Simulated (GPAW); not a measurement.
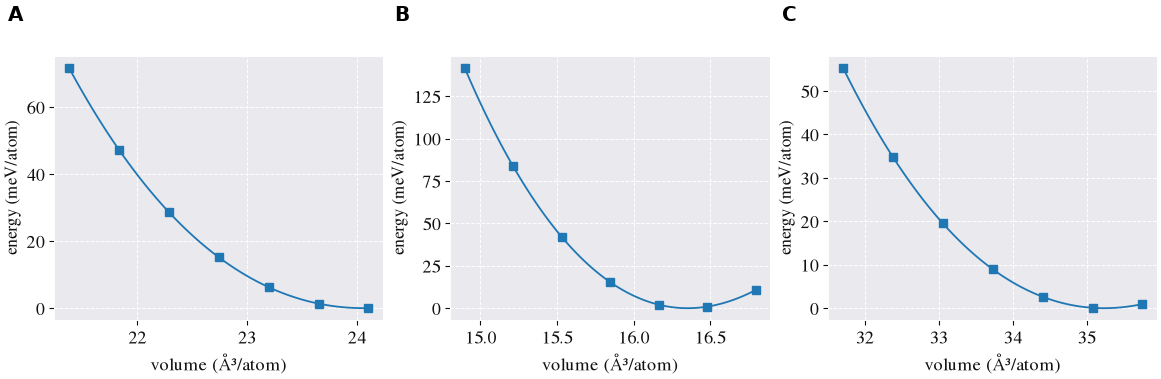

Each panel shows the energy against volume for one of these solids: GaAs, P6_3mc (No. 186); TePb, Fm-3m (No. 225); W, Im-3m (No. 229).

Method: PAW DFT in plane waves, on a grid or in atomic orbitals, no spin polarisation; energies at scaled volumes of the given cell, shape and fractions fixed, counted from the fit's minimum, third-order Birch-Murnaghan fit (GPAW 26.7.0). Level: optB88-vdW.

Question: Which panel belongs to which solid?

Answer: A is GaAs (energy from 0.00 meV/atom to 71.66 meV/atom, V0 24.06 Å³/atom, B0 59.4 GPa); B is W (energy from 1 meV/atom to 142 meV/atom, V0 16.35 Å³/atom, B0 298 GPa); C is TePb (energy from 0.08 meV/atom to 55.29 meV/atom, V0 35.23 Å³/atom, B0 41.2 GPa).

For GaAs, limits of the calculation: the fit and the printed pressures may not fully agree, or the minimum may lie near the end of the range; the atomic fractions, and in a volume scan the shape, are frozen while scaling, which makes layered, chain and framework solids too stiff.

For TePb, limits of the calculation: spin-orbit coupling left out, heavy elements.

Cost: 3 timed runs behind this (optB88-vdW equation of state) needed 39 to 95 s of wall time each, on one thread of various AMD EPYC, Arm Neoverse and Intel Xeon processors. The hosts were shared with other jobs, which can slow a run.
